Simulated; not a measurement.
GaN: several calculations on one system

Part 1: Vibrations

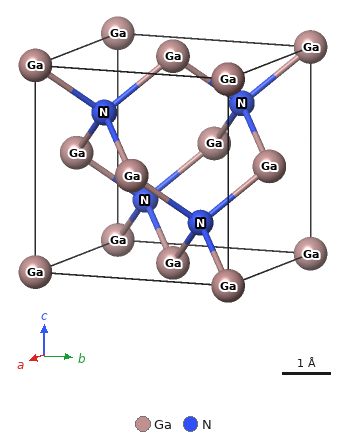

Normal modes of a crystal of GaN at 0.98 times its rest volume, space group F-43m (No. 216), at the zone centre. A ball-and-stick model of the conventional cell (4 times the calculation's cell), seen slightly off an axis. Lengths and directions refer to the drawn axes.

Theory: DFT LDA, scalar-relativistic, plane waves, PAW.

Input file:
```yaml
crystal:
  lattice:
    - [0.0, 2.2127493705, 2.2127493705]
    - [2.2127493705, 0.0, 2.2127493705]
    - [2.2127493705, 2.2127493705, 0.0]
  atoms:
    - { symbol: Ga, position: [0.0, 0.0, 0.0] }
    - { symbol: "N", position: [0.75, 0.75, 0.75] }
basis:
  ecutwfc: 420
kpoints:
  mp_grid: { grid: [10, 10, 10] }
hamiltonian:
  xc: lda
scf:
  occupations: { method: fixed }
output:
  eigenvalues: true
phonons:
  method: dfpt
  dielectric: true
  rigid_motions: translations
  eigenvectors: true
```

Run as
```bash
dft run input.yaml --threads 1 --pin off --max-ram 3072MiB --backend cpu --events-out ev --progress --plain --runs-dir out
```

Frequencies are those without the non-analytic (LO–TO) term.

Give the spectrum at this point.

The calculation's cell holds 2 atoms, so there are 3 optical modes, in 1 level. The optical modes span T₂. No level is unstable.

```tsv
level	symmetry	frequency (cm⁻¹)	activity
1	T₂	570	infrared- and Raman-active
```

The modes drawn as arrows (one member of each degenerate set):

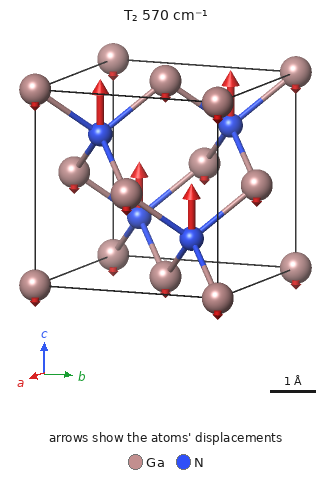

Part 2: Vibrations

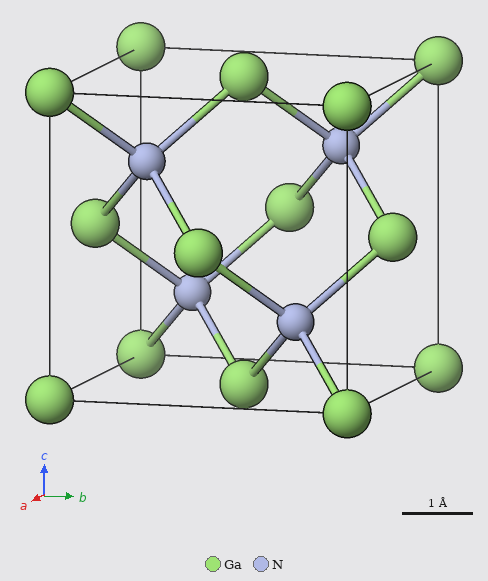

Normal modes of a crystal of GaN at 1.02 times its rest volume, space group F-43m (No. 216), at the zone centre. A ball-and-stick model of the conventional cell (4 times the calculation's cell), seen slightly off an axis. Lengths and directions refer to the drawn axes.

All numbers below come from DFT LDA, scalar-relativistic, plane waves, PAW. Set-up: plane-wave cutoff 420 eV; k-point mesh 10 × 10 × 10; occupations fixed; no spin polarisation.

Frequencies are those without the non-analytic (LO–TO) term.

Which optical modes does it have, at what frequencies, and is it stable there?

Answer. The calculation's cell holds 2 atoms, so there are 3 optical modes, in 1 level. The optical modes span T₂. No level is unstable.

| level | symmetry | frequency (cm⁻¹) | activity |
| --- | --- | --- | --- |
| 1 | T₂ | 536 | infrared- and Raman-active |

The displacement patterns (one member of each degenerate set):

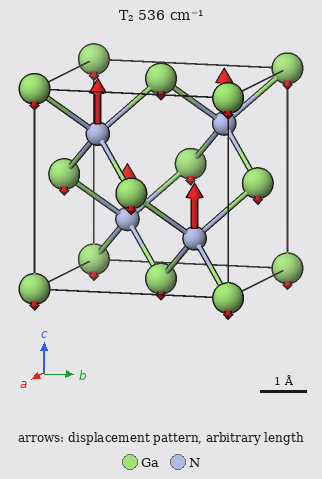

Part 3: One mode

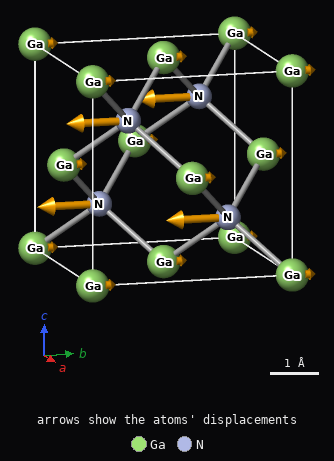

One vibrational mode of solid GaN relaxed at 7 GPa at the zone centre. The orange arrows are the displacements of the atoms (eigenvector over the root of the mass), of arbitrary overall length and sign. Style: ball-and-stick. Shown: the conventional cell (4 times the calculation's cell), slightly off an axis. Lengths and directions refer to the drawn axes.

Computed with DFT LDA, scalar-relativistic, plane waves, PAW. (plane-wave cutoff 420 eV; k-point mesh 10 × 10 × 10; occupations fixed; target pressure 7 GPa; no spin polarisation)

Frequencies are those without the non-analytic (LO–TO) term.

Q: What mode is this, and where does it lie in the spectrum?

A: This is the T₂ mode (triply degenerate; one member of the set is drawn) at 580 cm⁻¹, the only optical level, infrared- and Raman-active by symmetry. The N sublattice moves against the Ga sublattice, along b; the kinetic energy is shared as N 83 %, Ga 17 %. Its infrared intensity is 41 (D/Å)²/amu for the set. The value is the transverse one; the longitudinal partner lies at 760 cm⁻¹.

Part 4: One mode

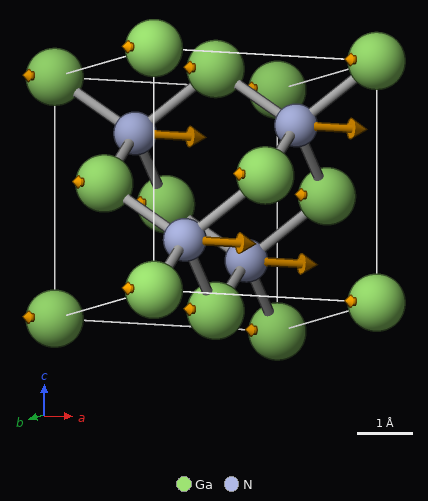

One vibrational mode of solid GaN relaxed at 4 GPa at the zone centre. The orange arrows give the relative displacements of the atoms. Style: ball-and-stick. Shown: the conventional cell (4 times the calculation's cell), from a free direction. Lengths and directions refer to the drawn axes.

Level of theory: DFT PBEsol, scalar-relativistic, plane waves, PAW. Settings: plane-wave cutoff 420 eV; k-point mesh 10 × 10 × 10; occupations fixed; target pressure 4 GPa; no spin polarisation.

Frequencies are those without the non-analytic (LO–TO) term.

### Describe the mode and give its frequency.

This is the T₂ mode (triply degenerate; one member of the set is drawn) at 553 cm⁻¹, the only optical level, infrared- and Raman-active by symmetry. The N sublattice moves against the Ga sublattice, along a; the kinetic energy is shared as N 83 %, Ga 17 %. Its infrared intensity is 42 (D/Å)²/amu for the set. The value is the transverse one; the longitudinal partner lies at 729 cm⁻¹.

Part 5: Softest mode

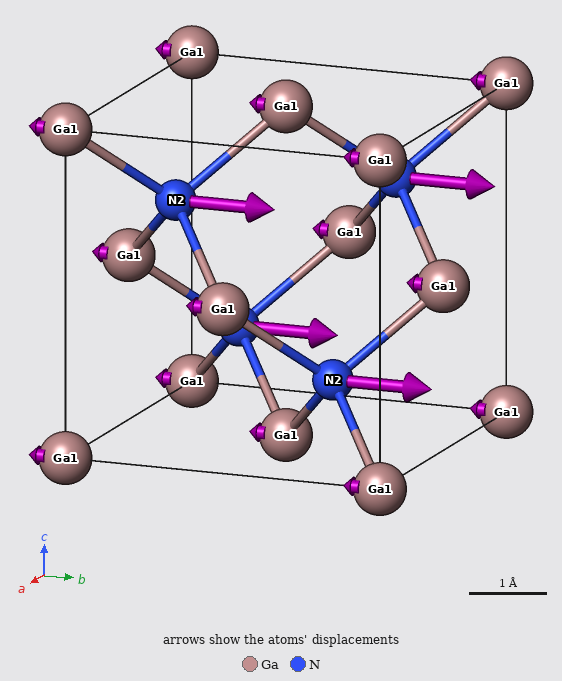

The lowest optical mode of a crystal of GaN, space group F-43m (No. 216), at the zone centre. Displacements are drawn as purple arrows; their common scale and sign are arbitrary. Style: ball-and-stick. Shown: the conventional cell (4 times the calculation's cell), slightly off an axis. Lengths and directions refer to the drawn axes.

Theory: DFT LDA, scalar-relativistic, plane waves, PAW.

Input
```yaml
crystal:
  lattice:
    - [0.0, 2.2277008333, 2.2277008333]
    - [2.2277008333, 0.0, 2.2277008333]
    - [2.2277008333, 2.2277008333, 0.0]
  atoms:
    - { symbol: Ga, position: [0.0, 0.0, 0.0] }
    - { symbol: "N", position: [0.75, 0.75, 0.75] }
basis:
  ecutwfc: 420
kpoints:
  mp_grid: { grid: [10, 10, 10] }
hamiltonian:
  xc: lda
scf:
  occupations: { method: fixed }
output:
  eigenvalues: true
phonons:
  method: dfpt
  dielectric: true
  rigid_motions: translations
  eigenvectors: true
```

Command:
```bash
dft run input.yaml --threads 1 --pin off --max-ram 3072MiB --backend cpu --events-out ev --progress --plain --runs-dir out
```

Frequencies are those without the non-analytic (LO–TO) term.

Is the structure stable against all modes at this point?

Answer. Yes: this softest mode has a real frequency, and so have all others here. That speaks for this wave vector alone: the rest of the zone isn't judged here. This is the T₂ mode (triply degenerate; one member of the set is drawn) at 553 cm⁻¹, the only optical level, infrared- and Raman-active by symmetry. The N sublattice moves against the Ga sublattice, along b; the kinetic energy is shared as N 83 %, Ga 17 %. Its infrared intensity is 41 (D/Å)²/amu for the set. The value is the transverse one; the longitudinal partner lies at 731 cm⁻¹.

Part 6: Softest mode

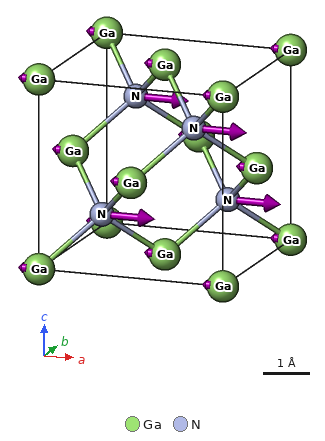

The lowest optical mode of a crystal of GaN relaxed at 35 GPa, space group F-43m (No. 216), at the zone centre. The purple arrows are the displacements of the atoms (eigenvector over the root of the mass), of arbitrary overall length and sign. The picture is a ball-and-stick view of the conventional cell (4 times the calculation's cell), seen slightly off an axis. Lengths and directions refer to the drawn axes.

Theory: DFT LDA, scalar-relativistic, plane waves, PAW. (plane-wave cutoff 420 eV; k-point mesh 12 × 12 × 12; occupations fixed; target pressure 35 GPa; no spin polarisation)

Frequencies are those without the non-analytic (LO–TO) term.

Question: Is this crystal at a minimum with respect to the drawn distortion?

Answer: Yes: this softest mode has a real frequency, and so have all others here. That speaks for this wave vector alone: the rest of the zone isn't judged here. This is the T₂ mode (triply degenerate; one member of the set is drawn) at 669 cm⁻¹, the only optical level, infrared- and Raman-active by symmetry. The N sublattice moves against the Ga sublattice, along a; the kinetic energy is shared as N 83 %, Ga 17 %. Its infrared intensity is 39 (D/Å)²/amu for the set. The value is the transverse one; the longitudinal partner lies at 849 cm⁻¹.

Wall times: LDA phonon run (5 runs), 32 to 51 s each on one thread of Intel Xeon Platinum 8488C (Sapphire Rapids); PBEsol phonon run, 54 s on one thread of AMD EPYC 7R43 (Zen 3). The times give a sense of scale, and aren't a controlled comparison. The hosts were shared, so the times are rough. The program was a development build.
